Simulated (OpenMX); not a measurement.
# Energy of MgSe along an even scaling of the cell

System: MgSe (P6₃mc, 4 atoms in the cell).
Method: Kohn-Sham DFT of a periodic cell, PBE, OpenMX 2013 PBE set, no spin polarisation (OpenMX 3.8.5).

The 7 runs differ only in the geometry, by an even scaling of the cell at fixed fractional positions. The structure derives from a Materials Project entry.

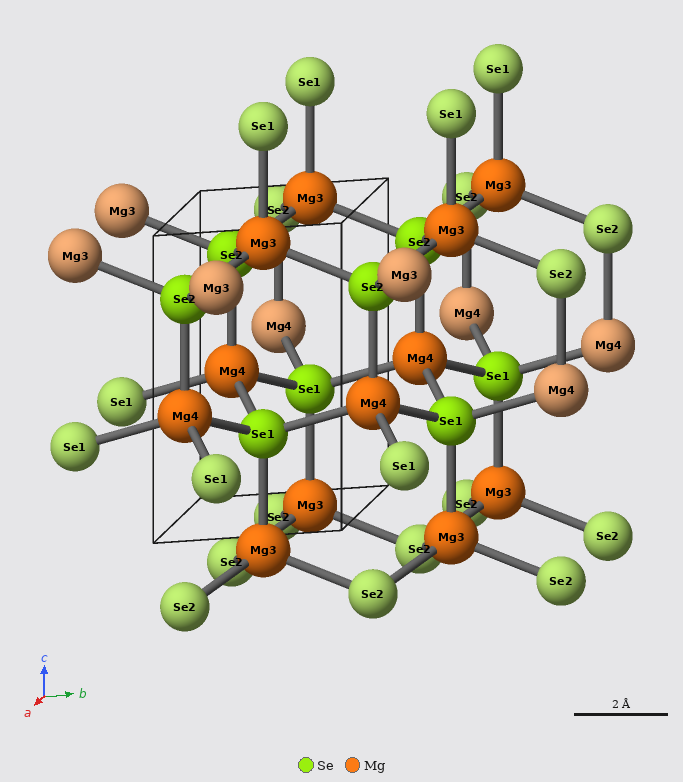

Figure 1. The structure of run 4 (ball-and-stick view of the cell of the calculation, repeated 2 × 2 × 1, seen slightly off an axis; neighbours outside the cell are drawn fainter; atoms are numbered from 1 in the order of the input).

## Input of run 4
```
System.CurrrentDirectory             ./
System.Name                          MgSe
DATA.PATH                            ./DFT_DATA13
level.of.stdout                      1
level.of.fileout                     0
Species.Number                       2
<Definition.of.Atomic.Species
  Se  Se7.0-s3p2d2           Se_PBE13
  Mg  Mg7.0-s3p2d1           Mg_PBE13
Definition.of.Atomic.Species>

Atoms.Number                         4
Atoms.SpeciesAndCoordinates.Unit     FRAC
<Atoms.SpeciesAndCoordinates
    1  Se    0.3333333333    0.6666666667    0.3766877600   3.000  3.000
    2  Se    0.6666666667    0.3333333333    0.8766877600   3.000  3.000
    3  Mg    0.3333333333    0.6666666667    0.9983122400   4.000  4.000
    4  Mg    0.6666666667    0.3333333333    0.4983122400   4.000  4.000
Atoms.SpeciesAndCoordinates>

Atoms.UnitVectors.Unit               Ang
<Atoms.UnitVectors
     4.2214672133    0.0000000000    0.0000000000
    -2.1107336067    3.6558978480    0.0000000000
     0.0000000000    0.0000000000    6.8167178300
Atoms.UnitVectors>

scf.XcType                           GGA-PBE
scf.SpinPolarization                 off
scf.ElectronicTemperature            580.226
scf.energycutoff                     260.0
scf.maxIter                          100
scf.EigenvalueSolver                 band
scf.Kgrid                            7 7 5
scf.Mixing.Type                      rmm-diisk
scf.Init.Mixing.Weight               0.05
scf.Min.Mixing.Weight                0.001
scf.Max.Mixing.Weight                0.3
scf.Mixing.History                   25
scf.Mixing.StartPulay                8
scf.criterion                        1.0e-8
scf.stress.tensor                    on
MD.Type                              nomd
```

Command:
```bash
openmx MgSe.dat -nt 1 > MgSe.std
```

Lattice vectors (Å) and fractional positions of run 4:
```
   4.221467    0.000000    0.000000
  -2.110734    3.655898    0.000000
   0.000000    0.000000    6.816718
Se  0.333333  0.666667  0.376688
Se  0.666667  0.333333  0.876688
Mg  0.333333  0.666667  0.998312
Mg  0.666667  0.333333  0.498312
```

Run 6 has the same physical settings and fractional positions; its lattice vectors (Å) are:
```
   4.277019    0.000000    0.000000
  -2.138510    3.704007    0.000000
   0.000000    0.000000    6.906422
```

## Results, with one run withheld

| run | volume per atom (Å³) | free energy per atom, from the lowest run given (meV) | gap on the mesh (eV) |
| --- | --- | --- | --- |
| 1 | 24.723 | 43.27 | 3.25 |
| 2 | 25.249 | 27.11 | 3.14 |
| 3 | 25.775 | 15.05 | 3.03 |
| 4 | 26.301 | 6.60 | 2.92 |
| 5 | 26.827 | 1.44 | 2.81 |
| 6 | 27.353 | ? | ? |
| 7 | 27.879 | 0.00 | 2.61 |

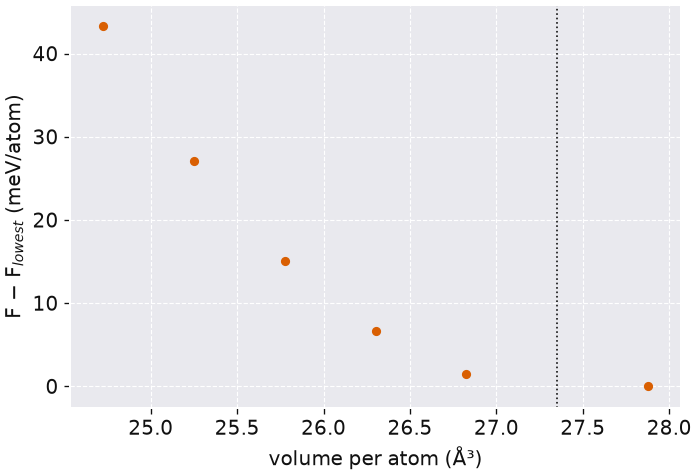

Figure 2. Free energy per atom of the runs given; the dotted line marks run 6.

Fit the runs given and predict run 6.

A cubic polynomial in V^(−2/3) (the Birch–Murnaghan form), fitted to the 6 runs given, misses them by at most 0.03 meV per atom. With x = V^(−2/3) − 0.11368 Å⁻², it reads F = 9.5569 + 5296 x + 6.803e+05 x² − 2.7624e+05 x³ (meV per atom). At run 6 it gives −0.65 meV per atom, and the run itself gives −0.64. The fit has its minimum at 27.486 Å³ per atom, where V d²F/dV² gives 42.7 GPa. Cell shape and fractional positions are held, so this is the stiffness under even scaling; the relaxed bulk modulus wasn't computed. The gap on the mesh goes, without turning, from 3.25 eV in run 1 to 2.61 eV in run 7; run 6 has 2.71 eV. These are gaps of this functional on this mesh, which can miss the band edges; they aren't the measured gap.

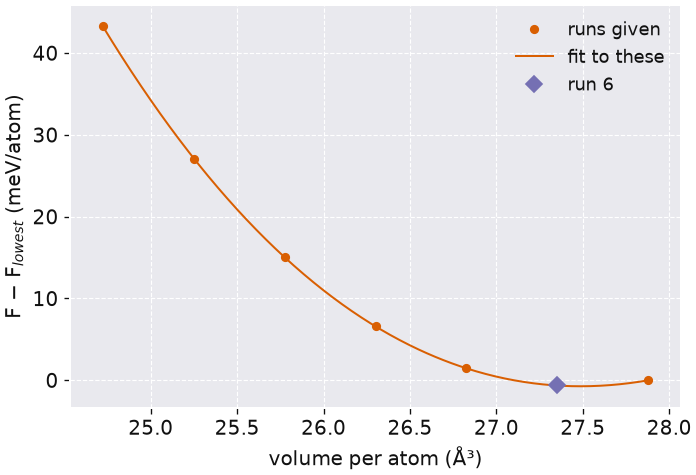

Figure 3. The fit and the withheld run.

## Some lines of the output (run 6)
```
[...]
  Cell_Volume =    738.350607928218 (Bohr^3)
        Total energy (Hartree) at MD = 1
   kloop=0
   kloop=1
   kloop=122
```

Notes: With a small basis of atomic orbitals these values can differ much from converged plane-wave results.

Run times: 7 timed runs behind this (PBE single point; inputs of 4 atoms) needed 89 s to 2 min of wall time each (median 1.8 min), on one thread of Arm Neoverse N1. The hosts were shared with other jobs, which can slow a run.
